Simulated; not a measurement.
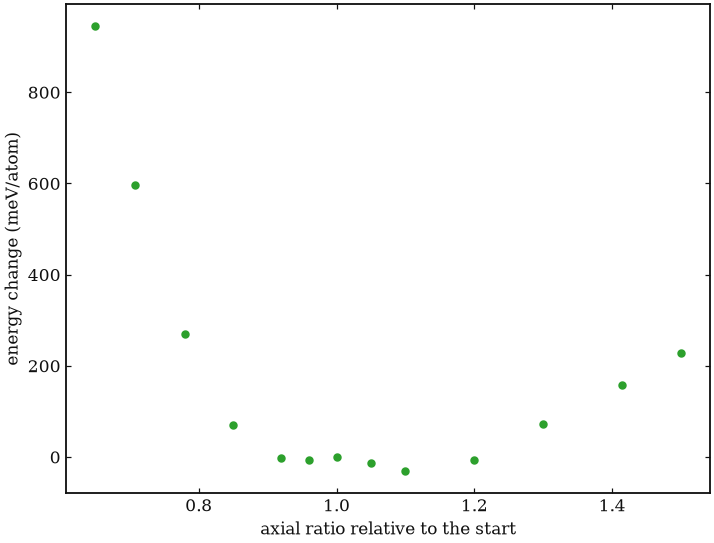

The figure shows the energy change against relative axial ratio.

Computed with an electronic-structure code: deformation of a crystal at fixed volume, lengths along the axis scaled against those across it, fractional coordinates fixed, by plane-wave density functional theory with PAW datasets, free energies less that of the undisturbed cell, pressure positive in compression; scalar-relativistic. Level: PBEsol, no spin polarisation.

For which of these solids was it computed?
A. PtS₂, P-3m1 (No. 164), 18.3 Å³/atom, path axial
B. TiSi₂, Immm (No. 71), 13.8 Å³/atom, path axial
C. TaRu, Pm-3m (No. 221), 15.5 Å³/atom, path tetragonal

C, TaRu: energy change from −30 meV/atom to 944 meV/atom. The others give: PtS₂, energy change from −3 meV/atom to 233 meV/atom; TiSi₂, energy change from 0 meV/atom to 166 meV/atom.

For PtS₂, limits of the calculation: gap closes along the scan on a mesh chosen for the insulator; reference crystal is not relaxed; the atomic fractions, and in a volume scan the shape, are frozen while scaling, which makes layered, chain and framework solids too stiff.

For TaRu, limits of the calculation: atoms far too close at some points of the scan.

For TiSi₂, limits of the calculation: the atomic fractions, and in a volume scan the shape, are frozen while scaling, which makes layered, chain and framework solids too stiff.

Run times: 29 of the runs behind this (PBEsol single point; inputs of 2 to 3 atoms) needed 6.7 s to 1.7 min of wall time each (median 16 s), on one thread of Arm Neoverse V1 or Intel Xeon Platinum 8488C (Sapphire Rapids). Launch command: `dft run input.yaml --threads 1 --pin off --max-ram 2560MiB --backend cpu --events-out ev --progress --plain --runs-dir out`. The hosts were shared with other jobs. The program was a development build.
